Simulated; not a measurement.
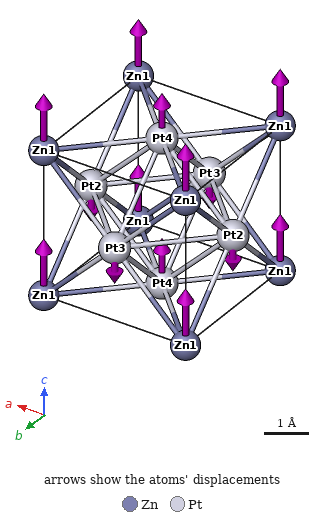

One vibrational mode of solid ZnPt3 at the zone centre. Displacements are drawn as purple arrows; their common scale and sign are arbitrary. A ball-and-stick model of the cell of the calculation, seen from a free direction.

All numbers below come from DFT PBEsol, scalar-relativistic, plane waves, PAW. Settings: plane-wave cutoff 420 eV; k-point mesh 12 × 12 × 12; occupations fermi dirac; smearing width 0.15 eV; no spin polarisation.

The frequencies depend somewhat on the k-mesh and the smearing.

Q: Describe the mode and give its frequency.

A: This is the T₁u mode (triply degenerate; one member of the set is drawn) at 197 cm⁻¹, the highest optical level, infrared-active by symmetry. All motion is along c; the kinetic energy is shared as Pt 77 %, Zn 23 %. The crystal is a metal, so free carriers screen the infrared response.

Timing: a run of the PBEsol phonon calculation behind this took 14 min of wall time on one thread of Arm Neoverse N1, with a peak memory of 2 GiB. The host was shared with other jobs. The program was a development build.
